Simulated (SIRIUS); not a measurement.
# A series of single points on TlCl

System: TlCl (Pm-3m, 2 atoms in the cell).
Method: Kohn-Sham DFT of a periodic cell, PBE, dojo-sr-pbe-0.4.1-standard, no spin polarisation (SIRIUS 7.10.0).

The 7 runs differ only in the geometry, by an even scaling of the cell at fixed fractional positions. The structure derives from an entry of the Crystallography Open Database.

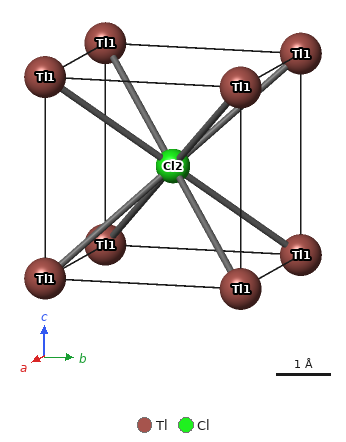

Figure 1. The structure of run 4 (ball-and-stick view of the cell of the calculation, seen slightly off an axis; atoms are numbered from 1 in the order of the input).

**Input of run 4**
```
{
  "control": {
    "processing_unit": "cpu",
    "verbosity": 2,
    "num_bands_to_print": 17,
    "print_forces": true,
    "print_stress": true
  },
  "parameters": {
    "electronic_structure_method": "pseudopotential",
    "xc_functionals": ["XC_GGA_X_PBE", "XC_GGA_C_PBE"],
    "gk_cutoff": 7.9,
    "pw_cutoff": 15.8,
    "ngridk": [7, 7, 7],
    "shiftk": [0, 0, 0],
    "smearing": "fermi_dirac",
    "smearing_width": 0.0018374661,
    "num_bands": 17,
    "num_mag_dims": 0,
    "num_dft_iter": 100,
    "energy_tol": 1e-08,
    "density_tol": 1e-06
  },
  "iterative_solver": {
    "type": "davidson",
    "min_tolerance": 1e-10
  },
  "mixer": {
    "type": "anderson",
    "beta": 0.7,
    "max_history": 8
  },
  "settings": {
    "tol_ne": 1e-10
  },
  "unit_cell": {
    "lattice_vectors": [
      [1.0, 0.0, 0.0],
      [0.0, 1.0, 0.0],
      [0.0, 0.0, 1.0]
    ],
    "lattice_vectors_scale": 7.2452099618,
    "atom_coordinate_units": "lattice",
    "atom_types": ["Tl", "Cl"],
    "atom_files": {
      "Tl": "Tl.json",
      "Cl": "Cl.json"
    },
    "atoms": {
      "Tl": [
        [0.0, 0.0, 0.0]
      ],
      "Cl": [
        [0.5, 0.5, 0.5]
      ]
    }
  }
}
```

Command:
```bash
upf_to_json Tl.upf
upf_to_json Cl.upf
OMP_NUM_THREADS=1 sirius.scf --input=sirius.json --output=out.json --task=0
```

Run 6 has the same physical settings and fractional positions; its lattice vectors (Å) are:
```
   3.884453    0.000000    0.000000
   0.000000    3.884453    0.000000
   0.000000    0.000000    3.884453
```

**Results, with one run withheld**

| run | volume per atom (Å³) | free energy per atom, from the lowest run given (meV) | pressure (GPa) | gap on the mesh (eV) |
| --- | --- | --- | --- | --- |
| 1 | 26.488 | 28.35 | 3.27 | 2.46 |
| 2 | 27.052 | 18.17 | 2.51 | 2.49 |
| 3 | 27.615 | 10.52 | 1.83 | 2.52 |
| 4 | 28.179 | 5.10 | 1.23 | 2.54 |
| 5 | 28.743 | 1.69 | 0.70 | 2.57 |
| 6 | 29.306 | ? | ? | ? |
| 7 | 29.870 | 0.00 | −0.20 | 2.62 |

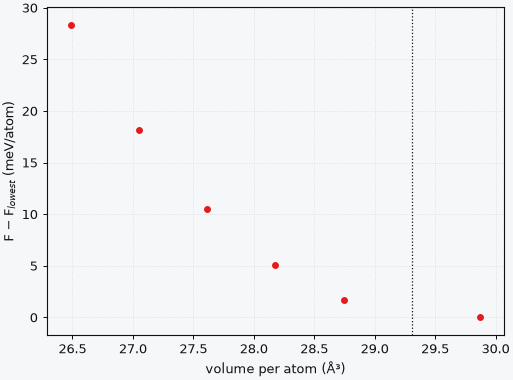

Figure 2. Free energy per atom of the runs given; the dotted line marks run 6.

What should run 6 give?

A cubic polynomial in V^(−2/3) (the Birch–Murnaghan form), fitted to the 6 runs given, misses them by under 0.01 meV per atom. With x = V^(−2/3) − 0.10857 Å⁻², it reads F = 7.0169 + 3557.8 x + 4.4961e+05 x² + 2.159e+06 x³ (meV per atom). At run 6 it gives 0.05 meV per atom, and the run itself gives 0.05. The slope of the fit gives a pressure −dF/dV of 0.23 GPa there, and the run prints 0.22 GPa. The fit has its minimum at 29.605 Å³ per atom, where V d²F/dV² gives 22.2 GPa: the bulk modulus at this level, since symmetry fixes the shape and the positions. The gap on the mesh goes, without turning, from 2.46 eV in run 1 to 2.62 eV in run 7; run 6 has 2.59 eV. These are gaps of this functional on this mesh, which can miss the band edges; they aren't the measured gap.

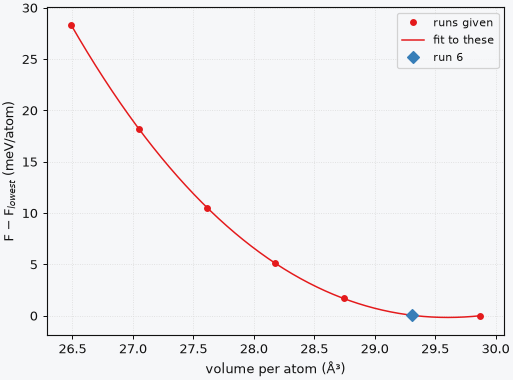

Figure 3. The fit and the withheld run.

**Some lines of the output (run 6)**
```
[...]
[find] Efermi                         :       0.21725653
[find] band gap (eV)                  :       2.59319580
[find] Efermi                         :       0.21725706
[find] Total energy                   :     -77.27787841 (Ha),    -154.55575682 (Ry)
[find] Free energy (E-TS)             :     -77.27787841 (Ha),    -154.55575682 (Ry)
[find] band gap (eV)                  :       2.59317769
[find] Efermi                         :       0.21725807
[find] band gap (eV)                  :       2.59318219
[find] Efermi                         :       0.21725773
[find] band gap (eV)                  :       2.59318205
[find] Efermi                         :       0.21725774
[find] band gap (eV)                  :       2.59318214
[find] band gap (eV)                  :       2.59318128
[find] Efermi                         :       0.21725780
```

Notes: Spin–orbit coupling is left out, which matters for Tl.

Timing: 7 timed runs behind this (PBE single point; inputs of 2 atoms) took 33 to 36 s of wall time each (median 34 s), on one thread of Arm Neoverse V1. The hosts were shared with other jobs.
